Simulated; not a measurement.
Take the following structure.

```
Si C
1.0
     4.37973    0.00000    0.00000
     0.00000    4.37973    0.00000
     0.00000    0.00000    4.37973
Si C
4 4
Direct
  0.25000 0.25000 0.75000
  0.25000 0.75000 0.25000
  0.75000 0.25000 0.25000
  0.75000 0.75000 0.75000
  0.00000 0.00000 0.00000
  0.00000 0.50000 0.50000
  0.50000 0.00000 0.50000
  0.50000 0.50000 0.00000
```

> What would you see if this were drawn?

Composition: SiC. It belongs to space group F-43m (No. 216) and has a face-centred cubic lattice. The arrangement is known as zinc blende (sphalerite type). Atoms per cell: 8 (4 Si, 4 C). The coordination shell of Si holds four C in a tetrahedral arrangement at 1.90 Å. C sits among four Si in a tetrahedral arrangement at 1.90 Å. The bonds build a three-dimensional framework.

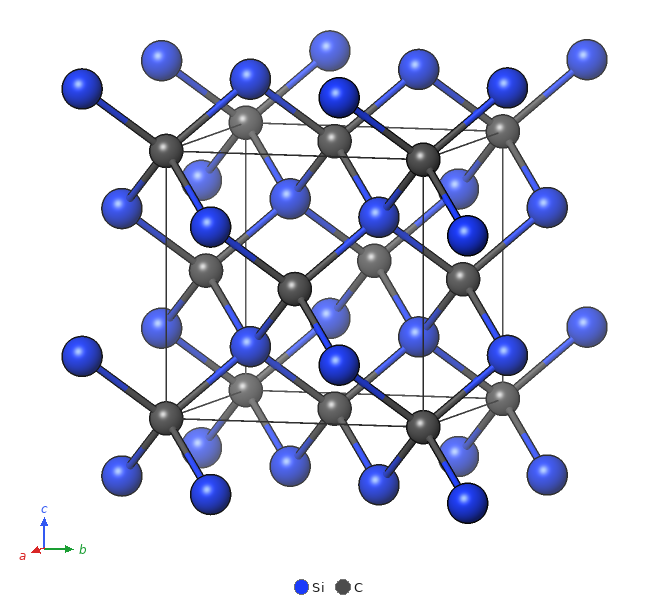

We look at a ball-and-stick model of the crystal slightly off an axis. The wireframe shows the conventional unit cell. Bonds that leave the box are completed with the atoms at their other ends. Colours: silicon blue, carbon dark grey.

Its origin is a structure listed in the Materials Project. Earlier steps of the study, as a rule a relaxation of our own, may have changed the cell and positions, so they can lie some per cent off the listed ones. It was run through an electronic-structure code as a DFT input.

A run of the PBE single point behind this (16 atoms in its input) needed 0.99 s of wall time on 4 threads of AMD EPYC 7R43 (Zen 3), with a peak memory of 0.49 GiB. Command: `dft run input.yaml --threads 4 --pin off --max-ram 8192MiB --backend cpu --events-out ev --progress --plain --runs-dir out`. The host was shared with other jobs. The program was a development build.
